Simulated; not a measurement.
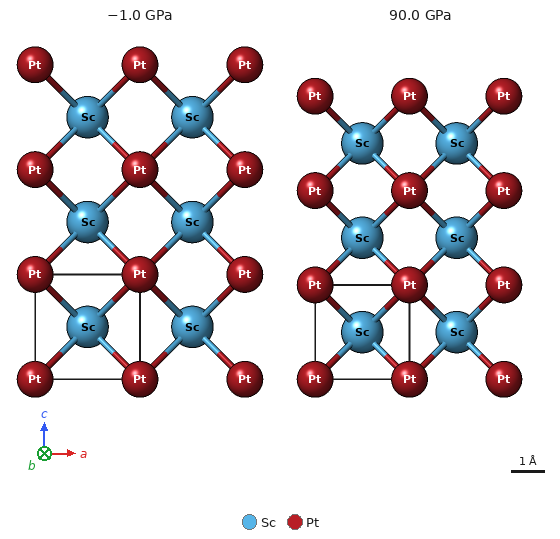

A crystal of ScPt (set up in Pm-3m), relaxed (cell and atoms) at several target pressures. The picture shows the first and the last member. The picture is a ball-and-stick view of the cell of the calculation, repeated 2 × 1 × 3 with one cell outlined, seen along the b axis.

Computed with an electronic-structure code: DFT PBEsol, scalar-relativistic, plane waves, PAW. (plane-wave cutoff 420 eV; k-point mesh 14 × 14 × 14; occupations gaussian; smearing width 0.1 eV; no spin polarisation; cell and atoms relaxed; force threshold 0.008 eV/Å)

| pressure (GPa) | volume (Å³/atom) | a (Å) |
| --- | --- | --- |
| −1.0 | 17.439 | 3.267 |
| 0.0 | 17.327 | 3.260 |
| 1.0 | 17.212 | 3.253 |
| 4.0 | ? | ? |
| 12.0 | 16.181 | 3.187 |
| 25.0 | 15.278 | 3.126 |
| 50.0 | 14.043 | 3.040 |
| 90.0 | 12.714 | 2.941 |

### Fill in the missing row.

Murnaghan's form V = V₀(1 + B′P/B₀)^(−1/B′), with V₀ = 17.327 Å³ from the row at zero pressure, fits the other rows with B₀ = 156 GPa and B′ = 3.69 (largest miss 0.020 Å³). At 4.0 GPa it gives 17.327 × (1 + 3.69 × 4.0/156)^(−1/3.69) = 16.908 Å³ per atom. The calculation gives 16.892 Å³/atom (a = 3.233 Å). The estimate is 0.016 Å³/atom too high. From the first member to the last: Sc–Sc 3.267 → 2.941 Å, Pt–Sc 2.830 → 2.547 Å.

The whole series:

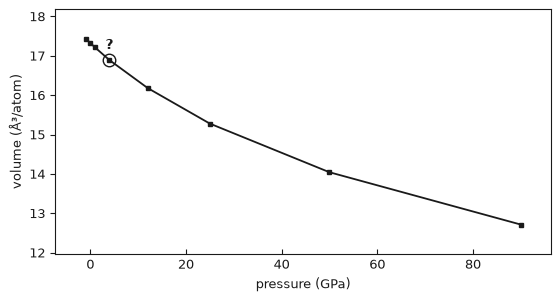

Run times: 8 of the runs behind this (inputs of 2 atoms) took 7.6 to 16 s of wall time each (median 14 s), on one thread of Arm Neoverse V2. Of these: PBEsol cell relaxation, 16 s. Launch command: `dft run input.yaml --threads 1 --pin off --max-ram 2560MiB --backend cpu --events-out ev --progress --plain --runs-dir out`. The hosts were shared with other jobs. The program was a development build.
